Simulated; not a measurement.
Convergence test: the plane-wave cutoff (density cutoff scaled with it) is varied and all else is held.
The run: MoP (P-6m2, 2 atoms in the cell), by the program, DFT, PBE, PAW with the program's default frozen-core files, scalar-relativistic; 12×12×10 k-mesh, Fermi–Dirac smearing of 0.03 eV.
ΔE is the free energy less its value at the largest setting, 500 eV.
Dashed lines or grey bands mark the tolerance: 1 meV/atom and 0.1 GPa.
The pressure holds the program's Pulay correction for the finite basis; without it, low cutoffs would be much further off.
Values: 150 eV, 250 eV, 300 eV, 350 eV and 500 eV.

> How do the results converge (to 1 meV/atom and 0.1 GPa)?

The free energy at the last setting but one, 350 eV, is still more than 1 meV/atom from the largest setting's value, so the scan doesn't show it converged. It is off by 10000 meV/atom at 150 eV, 46 meV/atom at 300 eV and 4.8 meV/atom at 350 eV (always above it). The pressure is within 0.1 GPa of the largest setting's value from 350 eV on. It is off by 7.9 GPa at 150 eV, 0.48 GPa at 250 eV and 0.42 GPa at 300 eV (always above it). The smaller bases give higher energies, which fall towards the limit as the basis grows.

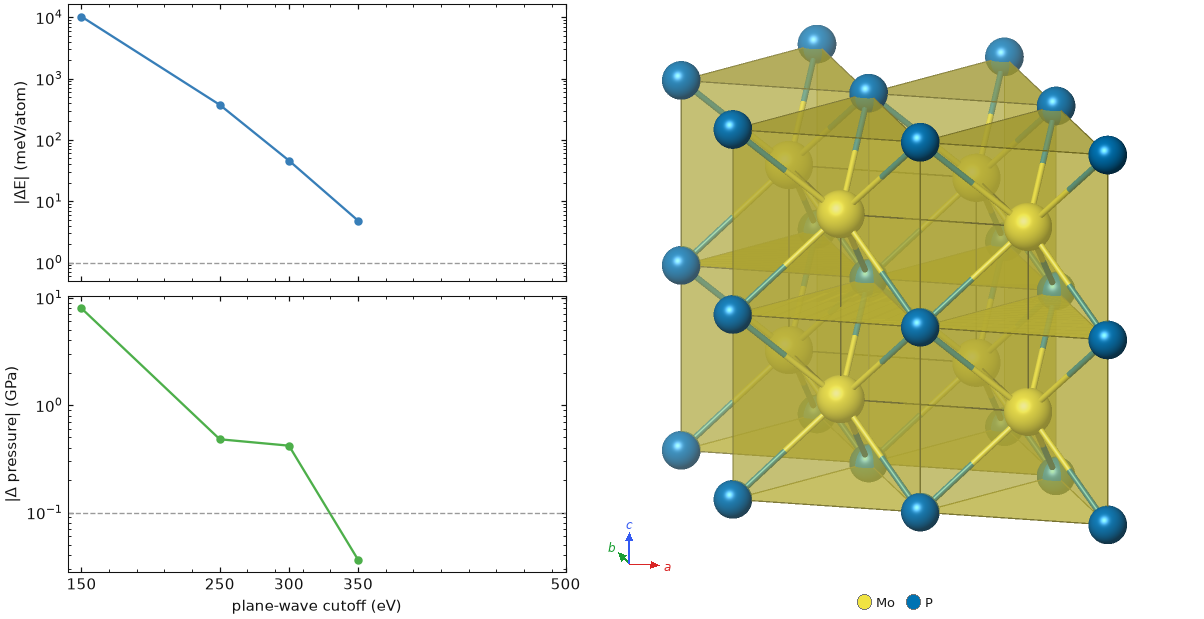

Beside the plot: the structure in its conventional cell.

Cost: 5 timed runs behind this (inputs of 2 atoms) needed 2.5 to 4.2 s of wall time each (median 3 s), on one thread (processor not recorded). The program was a development build.
